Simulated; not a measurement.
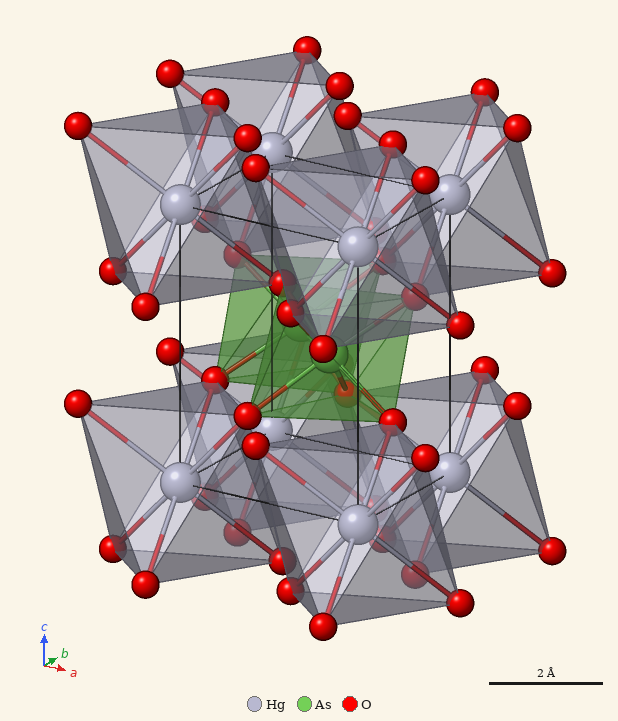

Polyhedral drawing of the structure, looking slightly off an axis. The conventional unit cell is drawn as a box. Some neighbours outside the box are added. Cell: a = 4.87 Å, b = 4.87 Å, c = 5.04 Å, α = 90.00°, β = 90.00°, γ = 120.00°.

Its origin is a measured structure from the Crystallography Open Database, scaled to 97.0 % of the listed volume. Atoms and cell were optimised with the program, DFT, PAW plane waves, r2SCAN.

Describe the arrangement of the atoms.

Answer. This is HgAs$_{2}$O$_{6}$. It is primitive hexagonal, space group P-31m (No. 162). Counting shared atoms by their share gives 1 Hg, 2 As, 6 O, or 9 atoms. The polyhedra are AsO6 octahedra and HgO6 octahedra; they share corners and edges. Around each Hg lie six O in a distorted octahedral arrangement at about 2.4 Å. Each As atom has six O in a distorted octahedral arrangement at about 1.8 Å around it. Around each O lie two As and one Hg (about 1.8 Å to As, 2.4 Å to Hg). The bonds build a three-dimensional framework.

The calculation used an electronic-structure code, DFT, PAW plane waves, r2SCAN, with a basis cut at 500 eV, a 6×6×5 sampling of the Brillouin zone, Methfessel-Paxton smearing of 0.019 eV, no spin polarisation.

Does it come out as a metal, or with a gap?

Answer. A semiconductor at this level, with a gap of 1.54 eV on the k-mesh.

What are the atomic charges by Bader's partition?

Answer. Hg +1.28 e; As +2.87 e; O -1.17 e.

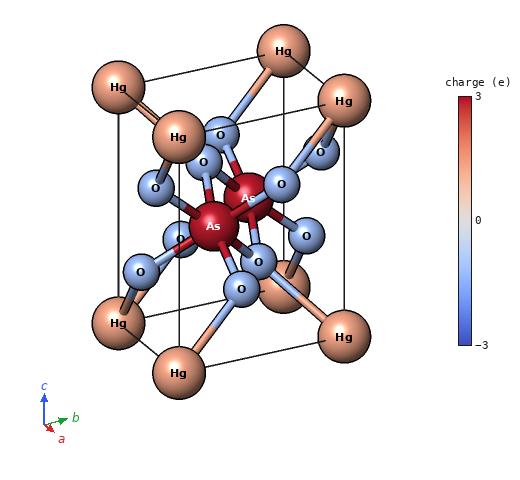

The atoms coloured by those charges. The run's cell of 9 atoms is drawn.

Can this geometry be taken as optimised?

Answer. Yes. The largest force is 0.01 eV/Å. The pressure is 0.0 GPa, close to zero.

Cost: the run behind this (9 atoms in its input) took 74 s of wall time on 2 threads (processor not recorded). Command: `dft run input.yaml --threads 2 --pin off --max-ram 3584MiB --backend cpu --events-out ev --progress --plain --runs-dir out`. The program was a development build.
